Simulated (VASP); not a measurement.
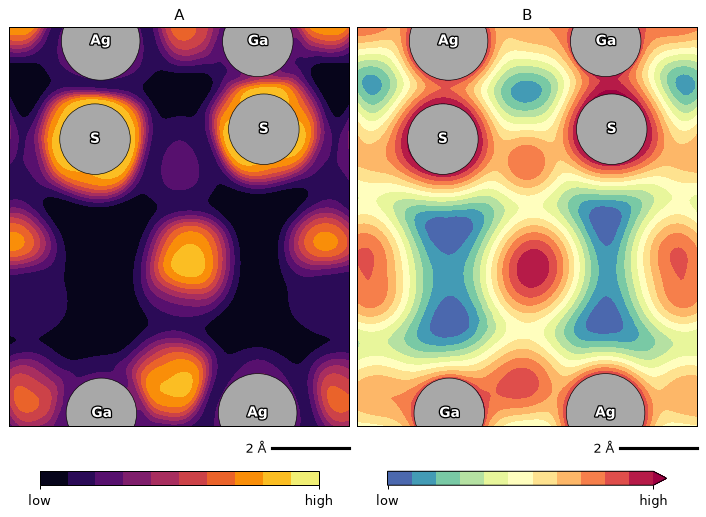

GaAgS$_{2}$: 2 fields on the (011) plane of the conventional cell, with unlabelled colour scales. Grey discs cover the atomic cores.

Space group Cc; a cell that goes back to a database of computed crystals (as listed there, or changed since), not necessarily the ambient phase.

The calculation used Kohn-Sham DFT of a periodic cell, MS2, VASP PAW PBE potentials, recommended (VASP).

```
Ag Ga S
1.0
    -8.13289    0.00000    0.00000
     0.00000    8.13421    0.00000
     4.05923    0.00000   -5.19723
Ag Ga S
4 4 8
Direct
  0.50479 0.37704 0.49396
  0.00479 0.87704 0.49396
  0.50479 0.62296 0.99396
  0.00479 0.12296 0.99396
  0.50599 0.87527 0.49373
  0.00599 0.37527 0.49373
  0.50599 0.12473 0.99373
  0.00599 0.62473 0.99373
  0.65072 0.64530 0.74514
  0.15072 0.14530 0.74514
  0.61049 0.89343 0.24216
  0.11049 0.39343 0.24216
  0.65072 0.35470 0.24514
  0.15072 0.85470 0.24514
  0.61049 0.10657 0.74216
  0.11049 0.60657 0.74216
```

> The panels show electron localisation function and valence pseudo-density in some order. Assign them.

Panel A: electron localisation function. Panel B: valence pseudo-density. From the grid: Ga–S (2.29 Å): the density is about 0.62 e/Å³ at the midpoint; the ELF peaks at about 0.90 in the valence shell of S, 0.9 Å from its nucleus, and is about 0.70 at the midpoint. Ag–S (2.55 Å): ρ is about 0.38 e/Å³ halfway; the ELF peaks at about 0.90 in the valence shell of S, 0.8 Å from its nucleus, and drops to about 0.15 between the two atoms.

Run time: the MS2 single point behind this (8 atoms in its input) needed 23 min of wall time on one MPI rank of AMD EPYC 9R45 (Zen 5). The command was `mpirun -np 1 vasp_std > vasp.out`. The host was shared, so the time is rough.
